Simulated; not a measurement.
Consider B3CN3O (slab).

Input file:

```
crystal:
  lattice:
    - [2.5061138137, 0.0, 0.0]
    - [-1.2530569069, 2.1703582275, 0.0]
    - [0.0, 0.0, 26.7426876598]
  atoms:
    - { symbol: B, position: [0.6666666667, 0.3333333333, 0.3178438947] }
    - { symbol: "N", position: [0.3333333333, 0.6666666667, 0.3179530886] }
    - { symbol: B, position: [0.3333333333, 0.6666666667, 0.4422283188] }
    - { symbol: "N", position: [0.0, 0.0, 0.4422712294] }
    - { symbol: B, position: [0.0, 0.0, 0.5664786353] }
    - { symbol: "N", position: [0.6666666667, 0.3333333333, 0.5665501414] }
    - { symbol: C, position: [0.6666666667, 0.3333333333, 0.6233881085] }
    - { symbol: O, position: [0.6666666667, 0.3333333333, 0.6663905178] }
basis:
  ecutwfc: 420
kpoints:
  mp_grid: { grid: [12, 12, 1] }
hamiltonian:
  xc: pbe
  dispersion: d3bj
scf:
  occupations: { method: gaussian, width: 0.05 }
output:
  forces: true
  eigenvalues: true
  write_density: true
  write_potential: true
  elf: true
  volumetric_format: npy
relax:
  adjacent_minimum: "off"
  f_tol: 0.03
  max_steps: 70
  constraints: [{ sites: [0, 1] }]
efield:
  axis: 3
  dipole_correction: true
  ramp_width: 0.04
```

Run with:

```sh
dft run input.yaml --threads 1 --pin off --max-ram 2560MiB --backend cpu --events-out ev --progress --plain --runs-dir out
```

The fields are those of the relaxed geometry.

These are results of an electronic-structure code, DFT PBE+D3(BJ), scalar-relativistic, plane waves, PAW, not measurements.

Q: Predict the valence pseudo-density and electron localisation function between the atoms.

A: C–O (1.13 Å): the density is about 4.1 e/Å³ at the midpoint; the ELF peaks at about 0.85 between the atoms (inside overlapping PAW spheres, so only a guide): a short, multiple covalent bond.

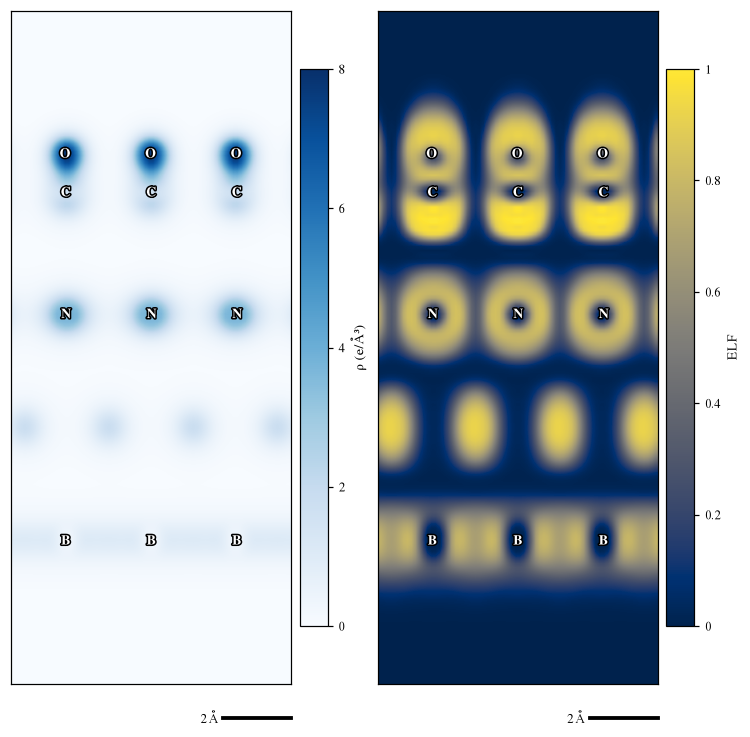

Computed valence pseudo-density and electron localisation function on the (010) plane of the calculation cell, a cut from vacuum to vacuum, in this order. Atoms just off the plane (N, 0.7 Å away and B, 0.7 Å away) can leave unmarked features too.

The PBE+D3(BJ) relaxation behind this (8 atoms in its input) took 3.8 min on one thread of Arm Neoverse V1, with a peak memory of 0.38 GiB. The host was shared, and the program was a development build.
